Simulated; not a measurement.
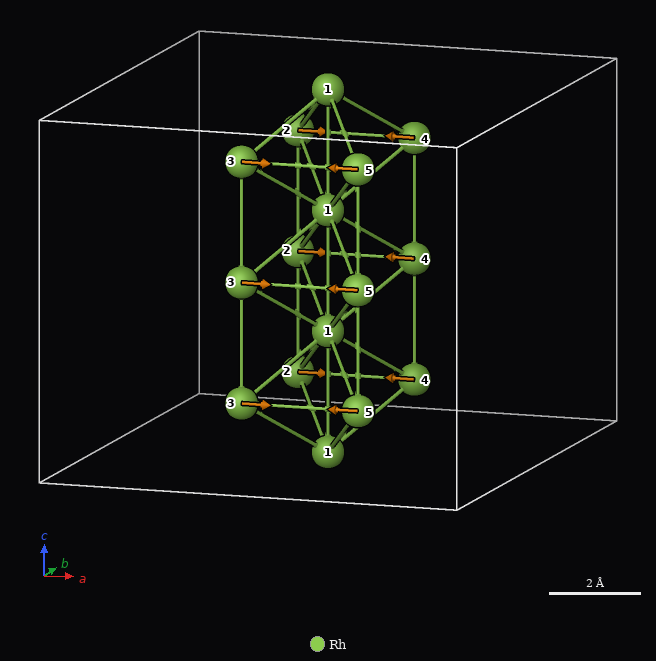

A relaxation of a wire of composition Rh. The starting structure is drawn; orange arrows show the displacements (the part carried along by the change of the cell is left out), 5 times their true length.

The picture is a ball-and-stick view of the 3 repeat of the cell, with the vacuum cut short, seen slightly off an axis.

Case: wire along [1 1 0], 5 atoms a period.

These are results of DFT PBE, scalar-relativistic, plane waves, PAW, not measurements. (plane-wave cutoff 420 eV; k-point mesh 1 × 1 × 20; occupations gaussian; smearing width 0.05 eV; no spin polarisation; cell relaxed at fixed a, b, alpha, beta, gamma; force threshold 0.02 eV/Å; at most 45 steps)

**Describe the change and its energy.**

After 5 accepted moves (6 points after the start) the energy has fallen by 1.125 eV per cell of the calculation. The largest force component goes from 2 to 0.0025 eV/Å. The SCF was repeated once at an unchanged geometry on a basis and grid sized afresh for the cell, which shifted the energy by 3.5 meV per cell of the calculation at most. The largest moves, 0.15 Å, are those of Rh2, Rh3, Rh4 and Rh5. Along the periodic axis the drawn cell goes c 8.125 → 7.680 Å (−5.5 %). Among the contacts that change: Rh2–Rh4 2.708 → 2.411 Å, Rh1–Rh1 2.708 → 2.560 Å, Rh1–Rh2 2.708 → 2.604 Å. Bond angles that change, for instance: Rh1–Rh4–Rh2 60.0° → 62.4°. The run took 33 s on 4 threads of AMD EPYC 7R43 64-Core Processor (Zen 3), on a shared host, peak memory 0.91 GiB.

Limits of the set-up: the k-point mesh may be coarse for a cell with partly filled bands.
